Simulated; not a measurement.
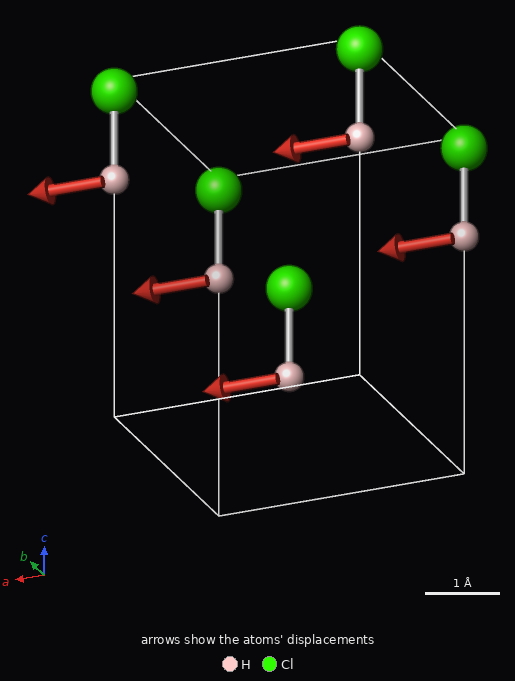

The lowest optical mode of crystalline HCl, space group I4mm (No. 107), at the zone centre. Displacements are drawn as red arrows; their common scale and sign are arbitrary. A ball-and-stick model of the conventional cell (2 times the calculation's cell), seen from a free direction. Lengths and directions refer to the drawn axes.

The calculation used DFT LDA, scalar-relativistic, plane waves, PAW. Set-up: plane-wave cutoff 420 eV; k-point mesh 10 × 10 × 10; occupations fixed; no spin polarisation.

Frequencies are those without the non-analytic (LO–TO) term.

Question: Is the structure stable against all modes at this point?

Answer: Yes: this softest mode has a real frequency, and so have all others here. That speaks for this wave vector alone: the rest of the zone wasn't checked in this run. This is the E mode (doubly degenerate; one member of the set is drawn) at 162 cm⁻¹, the lowest optical level, infrared- and Raman-active by symmetry. The Cl atoms hardly move; the H sublattice moves as a whole against them, along a; the Cl–H bond lengths don't change to first order, so for these it is a bending, tilting or sliding motion; the kinetic energy is shared as H 97 %, Cl 3 %.

Timing: the LDA phonon run behind this took 48 s on one thread (processor not recorded). The program was a development build.
